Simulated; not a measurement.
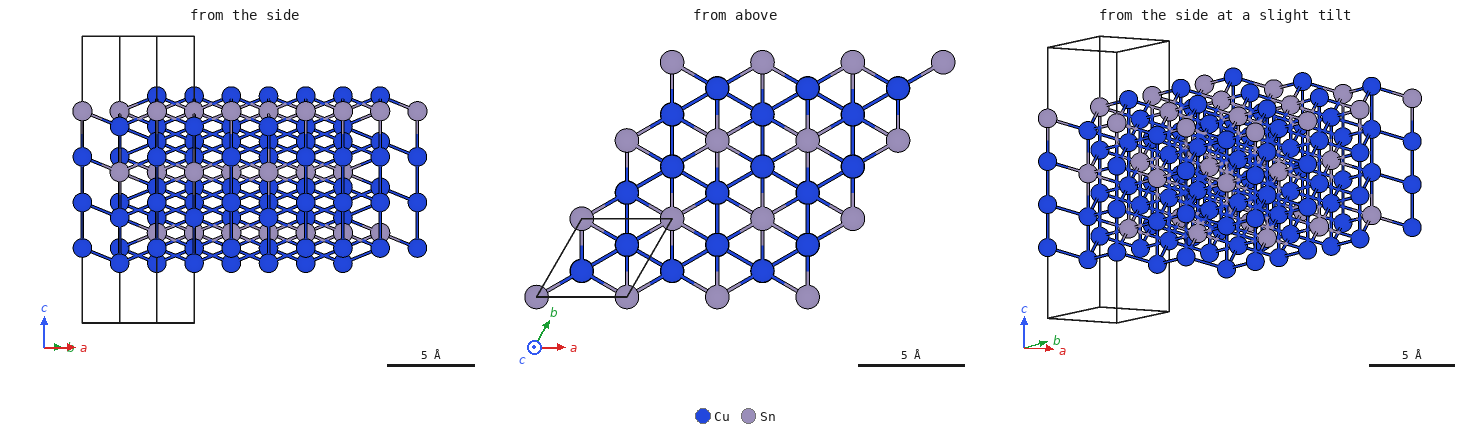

A ball-and-stick picture of a periodic slab, seen from the side, from above and from the side at a slight tilt. The surface normal points up in side views; the box is the simulation cell. 3×3 cells are drawn in the plane, with atoms at the edges repeated.

The cell holds 9 Cu, 3 Sn.

**What is exposed at the top and at the bottom?**

The top face ends in Cu, the bottom face in Cu.

**Estimate the thickness.**

About 10 Å from the lowest to the highest atom, with about 7 Å of vacuum to the next image.

**Give the sequence of planes from the top.**

Twelve planes: Cu / Sn / Cu / Cu / Cu / Sn / Cu / Cu / Cu / Sn / Cu / Cu.

Starting structure: a structure listed in the Materials Project. The crystal was then opened or pressed together across a cut. It went into a calculation with the program.

At this level of theory the run's own cell isn't at rest (forces up to 1.2 eV/Å), so its distances can differ from those at equilibrium, the more so the softer the solid.

Time and hardware: the PBEsol single point behind this (12 atoms in its input) took 1.7 min on 2 threads of Intel Xeon 6975P-C (Granite Rapids), with a peak memory of 2.1 GiB. The host was shared, so the time is rough. The program was a development build.
